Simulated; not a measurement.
**ZrC: 7 runs along one coordinate**

System: ZrC (P6₃/mmc, 4 atoms in the cell).
Method: Kohn-Sham DFT of a periodic cell, LDA, all-electron LAPW, scalar-relativistic, no spin polarisation.

The 7 runs differ only in the geometry, by an even scaling of the cell at fixed fractional positions. The structure derives from a Materials Project entry.

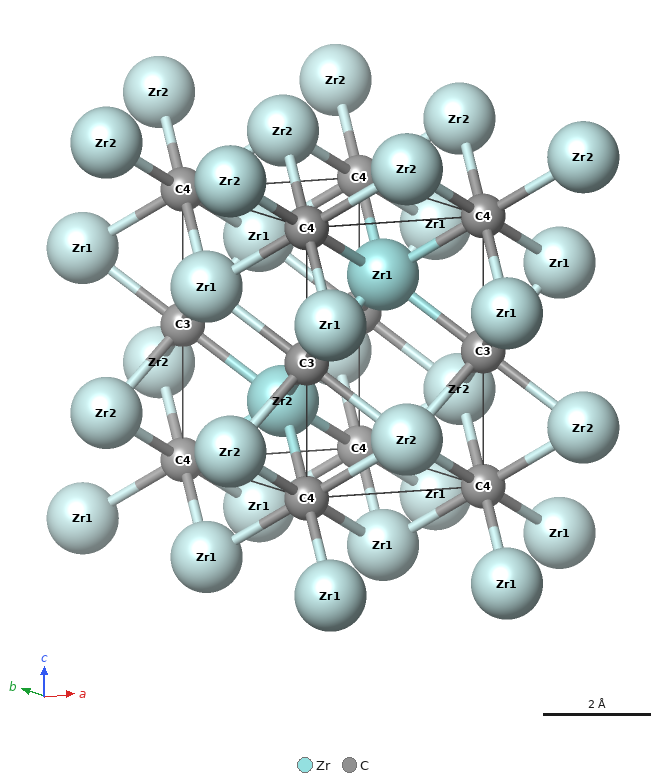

Figure 1. The structure of run 4 (ball-and-stick view of the cell of the calculation, seen at an oblique angle; neighbours outside the cell are drawn fainter; atoms are numbered from 1 in the order of the input). An atom can appear more than once, as a periodic image.

## Input of run 4
```yaml
crystal:
  lattice:
    - [3.3914762718, 0.0, 0.0]
    - [-1.6957381359, 2.9371046077, 0.0]
    - [0.0, 0.0, 5.290053]
  atoms:
    - { symbol: Zr, position: [0.6666666667, 0.3333333333, 0.75] }
    - { symbol: Zr, position: [0.3333333333, 0.6666666667, 0.25] }
    - { symbol: C, position: [0.0, 0.0, 0.5] }
    - { symbol: C, position: [0.0, 0.0, 0.0] }
kpoints:
  mp_grid: { grid: [9, 9, 5] }
scf:
  occupations: { method: fermi_dirac, width: 0.05 }
hamiltonian:
  xc: lda
  pseudopotentials: { kind: all_electron, lapw: { basis_error: 0.002 } }
output:
  forces: true
  stress: true
  eigenvalues: true
```

Command:
```bash
dft run input.yaml --threads 2 --pin off --max-ram 8192MiB --backend cpu --events-out ev --progress --plain --runs-dir out
```

Run 2 differs from it as follows:
```diff
-    - [3.3914762718, 0.0, 0.0]
-    - [-1.6957381359, 2.9371046077, 0.0]
-    - [0.0, 0.0, 5.290053]
+    - [3.3456398925, 0.0, 0.0]
+    - [-1.6728199463, 2.8974091388, 0.0]
+    - [0.0, 0.0, 5.218557033]
```

## Results, with one run withheld

| run | volume per atom (Å³) | free energy per atom, from the lowest run given (meV) | pressure (GPa) |
| --- | --- | --- | --- |
| 1 | 12.383 | 0.00 | 2.11 |
| 2 | 12.647 | ? | ? |
| 3 | 12.910 | 9.56 | −7.58 |
| 4 | 13.174 | 25.47 | −11.70 |
| 5 | 13.437 | 47.80 | −15.39 |
| 6 | 13.701 | 75.89 | −18.71 |
| 7 | 13.964 | 109.15 | −21.69 |

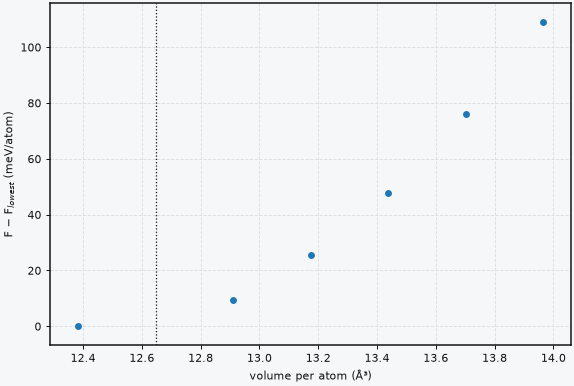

Figure 2. Free energy per atom of the runs given; the dotted line marks run 2.

Fit the runs given and predict run 2.

A cubic polynomial in V^(−2/3) (the Birch–Murnaghan form), fitted to the 6 runs given, misses them by at most 0.03 meV per atom. With x = V^(−2/3) − 0.17864 Å⁻², it reads F = 30.851 − 8829.1 x + 6.1713e+05 x² + 1.1441e+05 x³ (meV per atom). At run 2 it gives 0.82 meV per atom, and the run itself gives 0.80. The slope of the fit gives a pressure −dF/dV of −3.00 GPa there, and the run prints −2.99 GPa. The fit has its minimum at 12.488 Å³ per atom, where V d²F/dV² gives 244 GPa. Cell shape and fractional positions are held, so this is the stiffness under even scaling; the relaxed bulk modulus wasn't computed.

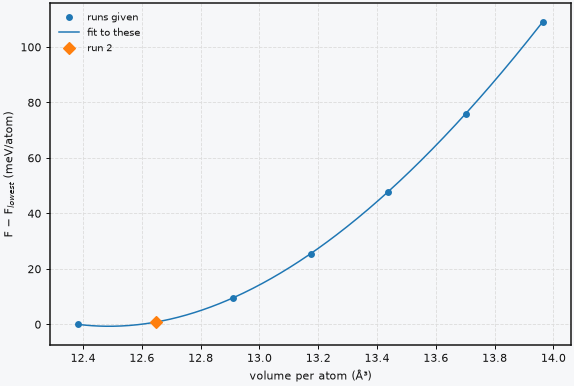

Figure 3. The fit and the withheld run.

## Output, shortened to warnings, some set-up lines, iterations and results (run 2)
```
Basis set: ecut = 239.9452673990332 eV, 439 PW (Γ), exchange–correlation at level 2
Symmetry: 24 space group operations
k-points: 36 of 405
Initial density: superposition of atomic densities (chi_scale 0.1, normalization cell, long waves kept (reshape's long-wave potential 0.00 eV rms))
[...]
SCF iter   1: F=—  HF=-197706.303600 eV  |F-HF|=—  |Δ(HF+E_count)|=         —  Δρ=1.21e-1  dr2=1.15e1  ethr=1.60e-2  ⟨swp⟩=2.0  Hψ=10124  notcnv=0
SCF iter   2: F=—  HF=-197702.914070 eV  |F-HF|=—  |Δ(HF+E_count)|=    3.39e0  Δρ=2.10e-2  dr2=1.54e-1  ethr=2.15e-4  ⟨swp⟩=2.1  Hψ=7909  notcnv=0
SCF iter   3: F=—  HF=-197702.816887 eV  |F-HF|=—  |Δ(HF+E_count)|=         —  Δρ=2.48e-2  dr2=4.95e-1  ethr=2.14e-4  ⟨swp⟩=3.0  Hψ=5259  notcnv=0
SCF iter   4: F=—  HF=-197702.721600 eV  |F-HF|=—  |Δ(HF+E_count)|=   9.53e-2  Δρ=3.19e-3  dr2=4.65e-3  ethr=2.14e-4  ⟨swp⟩=2.4  Hψ=4997  notcnv=0
SCF iter   5: F=—  HF=-197702.716565 eV  |F-HF|=—  |Δ(HF+E_count)|=   5.04e-3  Δρ=1.51e-3  dr2=6.55e-4  ethr=6.46e-6  ⟨swp⟩=2.2  Hψ=4871  notcnv=0
SCF iter   6: F=—  HF=-197702.716259 eV  |F-HF|=—  |Δ(HF+E_count)|=   3.06e-4  Δρ=4.88e-4  dr2=1.05e-4  ethr=9.10e-7  ⟨swp⟩=2.0  Hψ=4862  notcnv=0
SCF iter   7: F=—  HF=-197702.716228 eV  |F-HF|=—  |Δ(HF+E_count)|=   3.06e-5  Δρ=2.23e-4  dr2=2.69e-5  ethr=1.46e-7  ⟨swp⟩=2.0  Hψ=4862  notcnv=0
SCF iter   8: F=—  HF=-197702.716225 eV  |F-HF|=—  |Δ(HF+E_count)|=   3.73e-6  Δρ=5.84e-5  dr2=2.41e-6  ethr=3.74e-8  ⟨swp⟩=2.0  Hψ=4862  notcnv=0
SCF iter   9: F=—  HF=-197702.716224 eV  |F-HF|=—  |Δ(HF+E_count)|=   7.94e-7  Δρ=1.53e-5  dr2=1.58e-7  ethr=3.35e-9  ⟨swp⟩=2.1  Hψ=4866  notcnv=0
SCF iter  10: F=-197702.716224 eV  HF=-197702.716224 eV  |F-HF|=7.89e-9  |Δ(HF+E_count)|=   2.53e-8  Δρ=3.82e-6  dr2=1.10e-8  ethr=2.19e-10  ⟨swp⟩=2.0  Hψ=4862  notcnv=0
SCF 1 converged in 10 iterations: F = -197702.716224 eV  dr2 = 1.10e-8
SCF converged after 10 iterations
Free energy (F): -197702.716224 eV
Harris-Foulkes:  -197702.716224 eV  (|F-HF|=7.89e-9)
Internal energy: -197702.709776 eV  (E = F + TS)
E sigma→0 (E₀):  -197702.713000 eV
Entropy (-TS):   -0.006448 eV (-1.612 meV/atom)
Fermi energy:    17.001504 eV
--- Per-component energies (eV) ---
  E_band       = -9072.284904
  E_kinetic    = 204064.390212
  E_xc         = -6285.799580
  E_electrostatic = -395481.300408  (all electrons and nuclei)
  E_smearing   = -0.006448  (= −TS)
  E_closure    = 0.000000  (closes the sum)
  E_atoms      = -197663.190251  (free atoms, spherical and without spin; not in F)
  Σ components = -197702.716224   (vs F -197702.716224, Δ=0.00e0)
  Basis errors (estimates in eV, not in F): energy 7.7e-4 per atom: plane waves 6.8e-4 (3.8e-4 summed), levels above the bands 9.6e-51, relativity 6.6e-9, radial functions 8.6e-5, core shells 3.0e-11; eigenvalues (radial functions only) 5.8e-6; not estimated: angular momenta, meshes, grids; target …
--- Forces (eV/Å), atoms counted from 1 ---
  atom   1  Zr     0.00000000    -0.00000000    -0.00000000
  atom   2  Zr     0.00000000     0.00000000     0.00000000
  atom   3  C      0.00000000     0.00000000     0.00000000
  atom   4  C      0.00000000     0.00000000     0.00000000
  max |Σ_I F_I| component: 7.40e-17 eV/Å
--- Stress (GPa, compression-positive) ---
       -3.603723       0.000000       0.000000
        0.000000      -3.603723       0.000000
        0.000000       0.000000      -1.774736
  P = ⅓ Tr σ = -2.9941 GPa (-29.941 kbar)
```

Cost: 7 timed runs behind this (LDA single point; inputs of 4 atoms) needed 11 to 13 s of wall time each (median 12 s), on 2 threads of Arm Neoverse V1. The hosts were shared, and the program was a development build.
